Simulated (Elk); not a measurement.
## Density-of-states calculation, with input and output: TiAu

TiAu (4 atoms in the cell), computed with DFT, PBE, all-electron APW+lo, Dirac cores, scalar-relativistic bands, no spin polarisation (Elk 11.2.3 (patched build)).

The structure derives from an entry of the Crystallography Open Database.

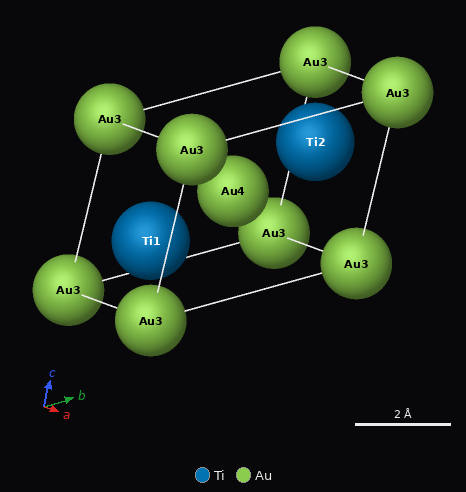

Fig. 1: The input geometry (spheres-only view of the cell of the calculation, seen slightly off an axis; atoms are numbered from 1 in the order of the input).

Input (elk.in):
```
tasks
  0
  10

xctype
  20

rgkmax
  7.0

gmaxvr
  12.0

lmaxapw
  8

lmaxo
  6

lmaxi
  3

nrmtscf
  1.5

nempty
  10

epspot
  1e-06

epsengy
  1e-05

maxscl
  120

lradstp
  4

swidth
  0.003

sppath
  './'

avec
  0.00000000000 6.14916880953 6.14916880953
  6.14916880953 0.00000000000 6.14916880953
  6.14916880953 6.14916880953 0.00000000000

atoms
  2
  'Ti.in'
  2
  0.250000000000 0.250000000000 0.250000000000   0.000 0.000 0.000
  0.750000000000 0.750000000000 0.750000000000   0.000 0.000 0.000
  'Au.in'
  2
  0.000000000000 0.000000000000 0.000000000000   0.000 0.000 0.000
  0.500000000000 0.500000000000 0.500000000000   0.000 0.000 0.000

ngridk
  7 7 7

wplot
  150 100 1
  -0.45 0.75
```

Species file Ti.in:
```
 'Ti'                                       : spsymb
 'titanium'                                 : spname
  -22.0000                                  : spzn
   87256.20317                              : spmass
  0.426401E-06    2.3300    49.1981    500    : rminsp, rmt, rmaxsp, nrmt
   9                                        : nstsp
   1   0   1   2.00000  T                   : nsp, lsp, ksp, occsp, spcore
   2   0   1   2.00000  T
   2   1   1   2.00000  T
   2   1   2   4.00000  T
   3   0   1   2.00000  F
   3   1   1   2.00000  F
   3   1   2   4.00000  F
   3   2   2   2.00000  F
   4   0   1   2.00000  F
   1                                        : apword
    0.1500   0  F                           : apwe0, apwdm, apwve
   0                                        : nlx
   5                                        : nlorb
   0   2                                    : lorbl, lorbord
    0.1500   0  F                           : lorbe0, lorbdm, lorbve
    0.1500   1  F
   1   2                                    : lorbl, lorbord
    0.1500   0  F                           : lorbe0, lorbdm, lorbve
    0.1500   1  F
   2   2                                    : lorbl, lorbord
    0.1500   0  F                           : lorbe0, lorbdm, lorbve
    0.1500   1  F
   0   2                                    : lorbl, lorbord
    0.1500   0  F                           : lorbe0, lorbdm, lorbve
   -2.2872   0  T
   1   2                                    : lorbl, lorbord
    0.1500   0  F                           : lorbe0, lorbdm, lorbve
   -1.4164   0  T
```

Species file Au.in:
```
 'Au'                                       : spsymb
 'gold'                                     : spname
  -79.0000                                  : spzn
   359048.0562                              : spmass
  0.225018E-06    2.7200    44.0868    700    : rminsp, rmt, rmaxsp, nrmt
  22                                        : nstsp
   1   0   1   2.00000  T                   : nsp, lsp, ksp, occsp, spcore
   2   0   1   2.00000  T
   2   1   1   2.00000  T
   2   1   2   4.00000  T
   3   0   1   2.00000  T
   3   1   1   2.00000  T
   3   1   2   4.00000  T
   3   2   2   4.00000  T
   3   2   3   6.00000  T
   4   0   1   2.00000  T
   4   1   1   2.00000  T
   4   1   2   4.00000  T
   4   2   2   4.00000  T
   4   2   3   6.00000  T
   4   3   3   6.00000  F
   4   3   4   8.00000  F
   5   0   1   2.00000  T
   5   1   1   2.00000  F
   5   1   2   4.00000  F
   5   2   2   4.00000  F
   5   2   3   6.00000  F
   6   0   1   1.00000  F
   1                                        : apword
    0.1500   0  F                           : apwe0, apwdm, apwve
   0                                        : nlx
   7                                        : nlorb
   0   2                                    : lorbl, lorbord
    0.1500   0  F                           : lorbe0, lorbdm, lorbve
    0.1500   1  F
   1   2                                    : lorbl, lorbord
    0.1500   0  F                           : lorbe0, lorbdm, lorbve
    0.1500   1  F
   2   2                                    : lorbl, lorbord
    0.1500   0  F                           : lorbe0, lorbdm, lorbve
    0.1500   1  F
   3   2                                    : lorbl, lorbord
    0.1500   0  F                           : lorbe0, lorbdm, lorbve
    0.1500   1  F
   3   2                                    : lorbl, lorbord
    0.1500   0  F                           : lorbe0, lorbdm, lorbve
   -2.9275   0  T
   1   2                                    : lorbl, lorbord
    0.1500   0  F                           : lorbe0, lorbdm, lorbve
   -2.0422   0  T
   2   2                                    : lorbl, lorbord
    0.1500   0  F                           : lorbe0, lorbdm, lorbve
   -0.2406   0  T
```

Launched with:
```bash
OMP_NUM_THREADS=1 elk
```

Standard output:
```
┌─────────────────────────────────┐
│ Elk code version 11.2.3 started │
└─────────────────────────────────┘

Info(readinput): the functional depends on the density's gradient
 twice the muffin-tin radial points are taken where nrmtscf is not given

┌──────────────────┐
│ Current task : 0 │
└──────────────────┘

Info(findsymcrys): atomic basis shift (lattice) :
  0.7500000000      0.7500000000      0.7500000000
See GEOMETRY.OUT for new atomic positions

Warning(gndstate): core states of species 2 leak from the muffin-tin :   0.1498884639E-03

┌───────────────────┐
│ Current task : 10 │
└───────────────────┘

Info(writedos):
 Total density of states written to TDOS.OUT

 Partial density of states written to PDOS_Sss_Aaaaa.OUT
 for all species and atoms

 Spin-quantisation axis :    0.000000000       0.000000000       1.000000000

 Eigenvalues of a random matrix symmetrised with the site
 symmetries in the Yₗₘ basis written to ELMIREP.OUT for all
 species and atoms. Degenerate eigenvalues correspond to
 irreducible representations of each site symmetry group

 Interstitial density of states written to IDOS.OUT

 Fermi energy is at zero in plots

 DOS units are states/Hartree/unit cell

┌──────────────────┐
│ Elk code stopped │
└──────────────────┘
```

INFO.OUT (set-up, first and last loops):
```
┌─────────────────────────┐
│ Elk code version 11.2.3 │
└─────────────────────────┘

All units are atomic (Hartree, Bohr, etc.)

┌─────────────────────────────────────────────────┐
│ Ground-state run starting from atomic densities │
└─────────────────────────────────────────────────┘

Lattice vectors :
   0.000000000       6.149168810       6.149168810
   6.149168810       0.000000000       6.149168810
   6.149168810       6.149168810       0.000000000

Reciprocal lattice vectors :
 -0.5108971230      0.5108971230      0.5108971230
  0.5108971230     -0.5108971230      0.5108971230
  0.5108971230      0.5108971230     -0.5108971230

Unit cell volume      :    465.0281493
Brillouin zone volume :   0.5334090287

Muffin-tin inner radius fraction :   0.1000000000E-01

Nuclei treated as point charges

Species : 1 (Ti)
 parameters loaded from : Ti.in
 name : titanium
 nuclear charge    :   -22.00000000
 electronic charge :    22.00000000
 atomic mass :    87256.20317
 muffin-tin radius :    2.330000000
 number of radial points in muffin-tin :    749
 inner part over the whole radius :   0.9259333273E-02
 number on inner part of muffin-tin    :    529
 approximate nuclear radius :   0.6805665174E-04
 number of mesh points to nuclear radius :    258
 atomic positions (lattice), magnetic fields (Cartesian) :
  1 :   0.00000000  0.00000000  0.00000000    0.00000000  0.00000000  0.00000000
  2 :   0.50000000  0.50000000  0.50000000    0.00000000  0.00000000  0.00000000

Species : 2 (Au)
 parameters loaded from : Au.in
 name : gold
 nuclear charge    :   -79.00000000
 electronic charge :    79.00000000
 atomic mass :    359048.0562
 muffin-tin radius :    2.720000000
 number of radial points in muffin-tin :   1049
 inner part over the whole radius :   0.9497502580E-02
 number on inner part of muffin-tin    :    757
 approximate nuclear radius :   0.1033733540E-03
 number of mesh points to nuclear radius :    411
 atomic positions (lattice), magnetic fields (Cartesian) :
  1 :  -0.25000000 -0.25000000 -0.25000000    0.00000000  0.00000000  0.00000000
  2 :   0.25000000  0.25000000  0.25000000    0.00000000  0.00000000  0.00000000

Total number of atoms per unit cell :    4
Total muffin-tin volume :    274.5583171
 ratio of muffin-tin to unit cell volume :   0.5904122525

Spin treatment :
 spin-unpolarised

Number of Bravais lattice symmetries :   48
Number of crystal symmetries         :   96
Crystal has inversion symmetry
Real symmetric eigensolver will be used

k-point grid :      7     7     7
k-point offset :    0.000000000       0.000000000       0.000000000
k-point set is reduced with full crystal symmetry group
Total number of k-points :       20

Muffin-tin radius times maximum |G+k| :    7.000000000
 using average radius
Maximum |G+k| for APW functions       :    2.772277228
Maximum (1/2)|G+k|²                   :    3.842760514
Maximum |G| for potential and density :    12.00000000
Constant for pseudocharge density :    8
 order of it for each species :   15  15
 order of it for pair densities of each species (exact exchange by exxq0 0: 15) :    8  11
Radial integration step length :    4

G-vector grid sizes :     35    35    35
Number of G-vectors :    13539

Maximum angular momentum used for
 APW functions            :    8
 outer part of muffin-tin :    6
 inner part of muffin-tin :    3

Total nuclear charge    :   -202.0000000
Total core charge       :    116.0000000
Total valence charge    :    86.00000000
Total excess charge     :    0.000000000
Total electronic charge :    202.0000000

Effective Wigner radius, rₛ :   0.8191179089

Number of empty states         :     40
Total number of valence states :     84
Total number of core states    :    116

Third-order local-orbitals added for an l without core states : T
Total number of local-orbitals :    112

Exchange-correlation functional :     20     0     0
 Perdew-Burke-Ernzerhof, Phys. Rev. Lett. 77, 3865 (1996)
 gradient requirement :    1
 generalised gradient approximation (GGA)

Smearing type :    3
 Fermi-Dirac
Smearing width :   0.3000000000E-02
Effective electronic temperature (K) :    947.3250744

Mixing type :    3
 Broyden mixing, J. Phys. A: Math. Gen. 17, L317 (1984)

Kohn-Sham potential initialised from atomic data

┌──────────────────────────────┐
│ Self-consistent loop started │
└──────────────────────────────┘

┌─────────────────┐
│ Loop number : 1 │
└─────────────────┘

Energies :
 Fermi                       :     0.20151244249797
 sum of occupied eigenvalues :     -24439.307470209
 electron kinetic            :      45474.621004324
 core electron kinetic       :      43594.602552863
 Coulomb                     :     -84464.433878173
 Coulomb potential           :     -68908.394740214
 nuclear-nuclear             :     -3556.3107252283
 electron-nuclear            :     -92989.795780715
 Hartree                     :      12081.672627771
 Madelung                    :     -50010.236508065
 xc potential                :     -1005.5337343184
 exchange                    :     -802.25020553748
 correlation                 :     -11.648089809820
 electron entropic           :    -0.59400849678301E-02
 total energy                :     -39803.717109281

Charges :
 core                        :    116.0000000
 valence                     :    86.00000000
 interstitial                :    6.082096519
 muffin-tins (core leakage)
  species : 1 (Ti)
   atom 1                    :    20.33502548     ( -0.7510048476E-06)
   atom 2                    :    20.33502548     ( -0.7510048476E-06)
  species : 2 (Au)
   atom 1                    :    77.62392626     (  0.1723552298E-03)
   atom 2                    :    77.62392626     (  0.1723552298E-03)
 total in muffin-tins        :    195.9179035
 total calculated charge     :    201.9989730
 total charge                :    202.0000000
 error                       :   0.1026969210E-02

┌─────────────────┐
│ Loop number : 2 │
└─────────────────┘

Energies :
 Fermi                       :     0.20263154258585
 sum of occupied eigenvalues :     -24439.817903650
 electron kinetic            :      45475.413969820
 core electron kinetic       :      43594.589304384
 Coulomb                     :     -84465.505742510
 Coulomb potential           :     -68906.424083222
 nuclear-nuclear             :     -3556.3107252283
 electron-nuclear            :     -92993.939041573
 Hartree                     :      12084.744024292
 Madelung                    :     -50012.293700899
 xc potential                :     -1008.8077902480
 exchange                    :     -802.30188748577
 correlation                 :     -11.648508585695
 electron entropic           :    -0.58910587710665E-02
 total energy                :     -39804.048059820

Charges :
 core                        :    116.0000000
 valence                     :    86.00000000
 interstitial                :    6.059866994
 muffin-tins (core leakage)
  species : 1 (Ti)
   atom 1                    :    20.30832998     ( -0.7510051603E-06)
   atom 2                    :    20.30832998     ( -0.7510051603E-06)
  species : 2 (Au)
   atom 1                    :    77.66173652     (  0.1715396595E-03)
   atom 2                    :    77.66173652     (  0.1715396595E-03)
 total in muffin-tins        :    195.9401330
 total calculated charge     :    201.9989946
 total charge                :    202.0000000
 error                       :   0.1005387739E-02

RMS change in Kohn-Sham potential (target) :   0.3859306023     (  0.1000000000E-05)
Absolute change in total energy (target)   :   0.3309505393     (  0.1000000000E-04)

[... loops left out ...]

┌──────────────────┐
│ Loop number : 19 │
└──────────────────┘

Energies :
 Fermi                       :     0.31848673228442
 sum of occupied eigenvalues :     -24431.980513543
 electron kinetic            :      45499.774154502
 core electron kinetic       :      43594.898434109
 Coulomb                     :     -84487.896178224
 Coulomb potential           :     -68865.746276366
 nuclear-nuclear             :     -3556.3107252283
 electron-nuclear            :     -93080.245203435
 Hartree                     :      12148.659750440
 Madelung                    :     -50055.023040041
 xc potential                :     -1066.0083916798
 exchange                    :     -803.71423205762
 correlation                 :     -11.653344145967
 electron entropic           :    -0.57409406263698E-02
 total energy                :     -39803.495340866

Charges :
 core                        :    116.0000000
 valence                     :    86.00000000
 interstitial                :    5.315317865
 muffin-tins (core leakage)
  species : 1 (Ti)
   atom 1                    :    20.07873334     ( -0.7510314148E-06)
   atom 2                    :    20.07873334     ( -0.7510314148E-06)
  species : 2 (Au)
   atom 1                    :    78.26360773     (  0.1498884626E-03)
   atom 2                    :    78.26360773     (  0.1498884626E-03)
 total in muffin-tins        :    196.6846821
 total calculated charge     :    201.9991389
 total charge                :    202.0000000
 error                       :   0.8610974198E-03

RMS change in Kohn-Sham potential (target) :   0.3936069145E-07 (  0.1000000000E-05)
Absolute change in total energy (target)   :   0.3971494152E-05 (  0.1000000000E-04)

Convergence targets achieved

┌──────────────────┐
│ Loop number : 20 │
└──────────────────┘

Energies :
 Fermi                       :     0.31848673388925
 sum of occupied eigenvalues :     -24431.980512984
 electron kinetic            :      45499.774154894
 core electron kinetic       :      43594.898434561
 Coulomb                     :     -84487.896178099
 Coulomb potential           :     -68865.746278196
 nuclear-nuclear             :     -3556.3107252283
 electron-nuclear            :     -93080.245201406
 Hartree                     :      12148.659748535
 Madelung                    :     -50055.023039001
 xc potential                :     -1066.0083896820
 exchange                    :     -803.71423204872
 correlation                 :     -11.653344142688
 electron entropic           :    -0.57409407424968E-02
 total energy                :     -39803.495340337

Charges :
 core                        :    116.0000000
 valence                     :    86.00000000
 interstitial                :    5.315317818
 muffin-tins (core leakage)
  species : 1 (Ti)
   atom 1                    :    20.07873338     ( -0.7510301483E-06)
   atom 2                    :    20.07873338     ( -0.7510301483E-06)
  species : 2 (Au)
   atom 1                    :    78.26360771     (  0.1498884639E-03)
   atom 2                    :    78.26360771     (  0.1498884639E-03)
 total in muffin-tins        :    196.6846822
 total calculated charge     :    201.9991389
 total charge                :    202.0000000
 error                       :   0.8610980514E-03

┌──────────────────────────────┐
│ Self-consistent loop stopped │
└──────────────────────────────┘

Warning : core states of species 2 leak from the muffin-tin :   0.1498884639E-03

Wrote STATE.OUT
```

File EVALCORE.OUT:
```
Species :    1 (Ti), atom :    1
 n =  1, l =  0, k =  1 :   -178.3952429
 n =  2, l =  0, k =  1 :   -19.22911773
 n =  2, l =  1, k =  1 :   -15.96438634
 n =  2, l =  1, k =  2 :   -15.75227636

Species :    1 (Ti), atom :    2
 n =  1, l =  0, k =  1 :   -178.3952429
 n =  2, l =  0, k =  1 :   -19.22911773
 n =  2, l =  1, k =  1 :   -15.96438634
 n =  2, l =  1, k =  2 :   -15.75227636

Species :    2 (Au), atom :    1
 n =  1, l =  0, k =  1 :   -2963.747363
 n =  2, l =  0, k =  1 :   -522.2024758
 n =  2, l =  1, k =  1 :   -500.6652576
 n =  2, l =  1, k =  2 :   -433.1947540
 n =  3, l =  0, k =  1 :   -122.9613067
 n =  3, l =  1, k =  1 :   -113.2968439
 n =  3, l =  1, k =  2 :   -98.40636413
 n =  3, l =  2, k =  2 :   -82.39836496
 n =  3, l =  2, k =  3 :   -79.19860225
 n =  4, l =  0, k =  1 :   -26.39484502
 n =  4, l =  1, k =  1 :   -22.27505445
 n =  4, l =  1, k =  2 :   -18.70400753
 n =  4, l =  2, k =  2 :   -11.97347712
 n =  4, l =  2, k =  3 :   -11.30846251
 n =  5, l =  0, k =  1 :   -3.587949475

Species :    2 (Au), atom :    2
 n =  1, l =  0, k =  1 :   -2963.747363
 n =  2, l =  0, k =  1 :   -522.2024758
 n =  2, l =  1, k =  1 :   -500.6652576
 n =  2, l =  1, k =  2 :   -433.1947540
 n =  3, l =  0, k =  1 :   -122.9613067
 n =  3, l =  1, k =  1 :   -113.2968439
 n =  3, l =  1, k =  2 :   -98.40636413
 n =  3, l =  2, k =  2 :   -82.39836496
 n =  3, l =  2, k =  3 :   -79.19860225
 n =  4, l =  0, k =  1 :   -26.39484502
 n =  4, l =  1, k =  1 :   -22.27505445
 n =  4, l =  1, k =  2 :   -18.70400753
 n =  4, l =  2, k =  2 :   -11.97347712
 n =  4, l =  2, k =  3 :   -11.30846251
 n =  5, l =  0, k =  1 :   -3.587949475
```

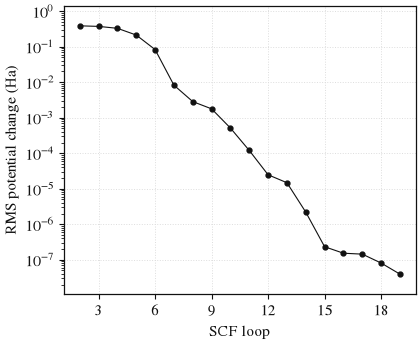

Fig. 2: Convergence of the self-consistent field: RMS potential change against the SCF loop. The residual falls at every step.

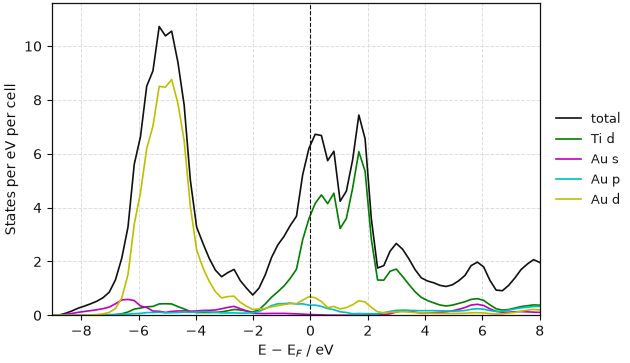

Fig. 3: Density of states (resolved by atom and angular momentum inside the muffin-tin spheres), with energies from the Fermi level.

Summary:

| quantity | value |
| --- | --- |
| outcome | converged |
| space group (tolerance 0.01 Å) | Pm-3m (221) |
| total energy | −39803.495340 hartree |
| Fermi energy | 0.318487 hartree |
| hardware | 1 thread of Intel Xeon (Granite Rapids), 64 GiB of memory available, shared host |
| wall time | 40 s |
| peak memory | 0.09 GiB |

Notes:

Warnings of the run: core states of species 2 leak from the muffin-tin. Spin–orbit coupling is left out, which matters for Au.
